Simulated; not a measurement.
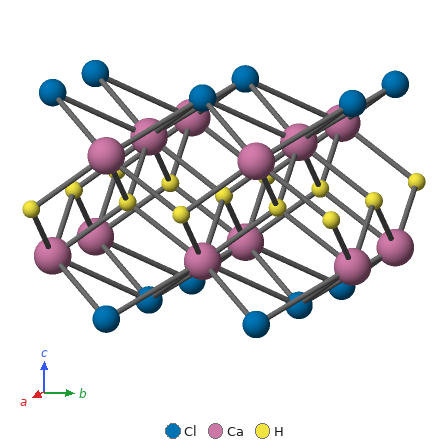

System: CaHCl (a slab or sheet, periodic in two directions). The picture shows the slab (repeated in the plane, vacuum cut away).

Starting cell:
```yaml
crystal:
  lattice:
    - [3.66830, 0.00000, 0.00000]
    - [0.00000, 3.66830, 0.00000]
    - [0.00000, 0.00000, 35.44190]
  atoms:
    - { symbol: Cl, position: [0.00000, 0.50000, 0.42834] }
    - { symbol: Ca, position: [0.50000, 0.00000, 0.46244] }
    - { symbol: H, position: [0.00000, 0.00000, 0.50000] }
    - { symbol: H, position: [0.50000, 0.50000, 0.50000] }
    - { symbol: Ca, position: [0.00000, 0.50000, 0.53756] }
    - { symbol: Cl, position: [0.50000, 0.00000, 0.57166] }
```

Input of one of the runs behind the figure:
```
crystal:
  lattice:
    - [3.6683042724, 0.0, 0.0]
    - [0.0, 3.6683042724, 0.0]
    - [0.0, 0.0, 52.9182261964]
  atoms:
    - { symbol: Cl, position: [0.0, 0.5, 0.3728310257] }
    - { symbol: Ca, position: [0.5, 0.0, 0.3956706657] }
    - { symbol: H, position: [0.0, 0.0, 0.4208254211] }
    - { symbol: H, position: [0.5, 0.5, 0.4208254211] }
    - { symbol: Ca, position: [0.0, 0.5, 0.4459801765] }
    - { symbol: Cl, position: [0.5, 0.0, 0.4688198166] }
    - { symbol: Cl, position: [0.5, 0.0, 0.5311801834] }
    - { symbol: Ca, position: [0.0, 0.5, 0.5540198235] }
    - { symbol: H, position: [0.5, 0.5, 0.5791745789] }
    - { symbol: H, position: [0.0, 0.0, 0.5791745789] }
    - { symbol: Ca, position: [0.5, 0.0, 0.6043293343] }
    - { symbol: Cl, position: [0.0, 0.5, 0.6271689743] }
  periodic: [true, true, false]
basis:
  ecutwfc: 420
kpoints:
  mp_grid: { grid: [6, 6, 1] }
  band_path:
    path:
      - [0, 0, 0]
      - [0.5, 0, 0]
      - [0.5, 0.5, 0]
      - [0, 0.5, 0]
      - [0, 0, 0]
      - [0.5, 0.5, 0]
    npoints: 8
hamiltonian:
  xc: pbe
  dispersion: d3bj
scf:
  occupations: { method: gaussian, width: 0.02 }
output:
  forces: true
  stress: true
  eigenvalues: true
  write_density: true
  write_potential: true
  elf: true
  volumetric_format: npy
relax:
  adjacent_minimum: "off"
  f_tol: 0.01
  max_steps: 50
  constraints: [{ sites: [0, 6], fix: xy }]
```

Command:
```bash
dft run input.yaml --threads 2 --pin off --max-ram 6144MiB --backend cpu --events-out ev --progress --plain --runs-dir out
```

Method: two copies of the given sheet stacked at its own cell, the upper one shifted in fractions of a and b and turned or not by 180 degrees, heights relaxed, the binding energy counts from two free sheets, negative where bound, plane waves with PAW datasets, Γ-centred k mesh. Level: PBE with D3(BJ), no spin polarisation.

wave cutoff 420 eV; k mesh 6×6×1; occupations Gaussian; smearing width 0.02 eV; boundary isolated.

What does the calculation give for the binding energy of the bilayer in each stacking? The cases: shift (0, 0); shift (0.5, 0.5); shift (0.5, 0).

The lowest is shift (0, 0), at −24.80 meV/Å²; the next, shift (0.5, 0), is 11.96 meV/Å² higher.

```json
{"stacking": "shift (0, 0)", "binding energy of the bilayer (meV/Å²)": "-24.80", "distance between centres (Å)": "7.211", "gap on sampled points (eV)": "3.822"}
{"stacking": "shift (0.5, 0.5)", "binding energy of the bilayer (meV/Å²)": "-9.23", "distance between centres (Å)": "8.713", "gap on sampled points (eV)": "3.944"}
{"stacking": "shift (0.5, 0)", "binding energy of the bilayer (meV/Å²)": "-12.84", "distance between centres (Å)": "8.221", "gap on sampled points (eV)": "3.952"}
```

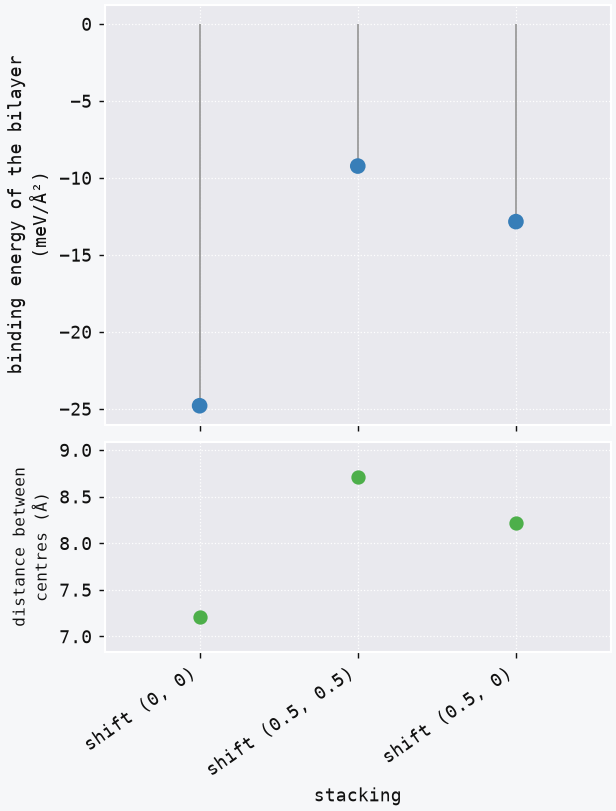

Note: symmetry narrowed by constraints; xc potential rough in thin density.

Wall-clock times: PBE+D3(BJ) cell relaxation (6 atoms), 38 s; PBE+D3(BJ) relaxation (3 runs, 12 atoms), 2.8 to 3.7 min each. They ran on 2 threads (processor not recorded). This isn't a like-for-like benchmark. The program was a development build.
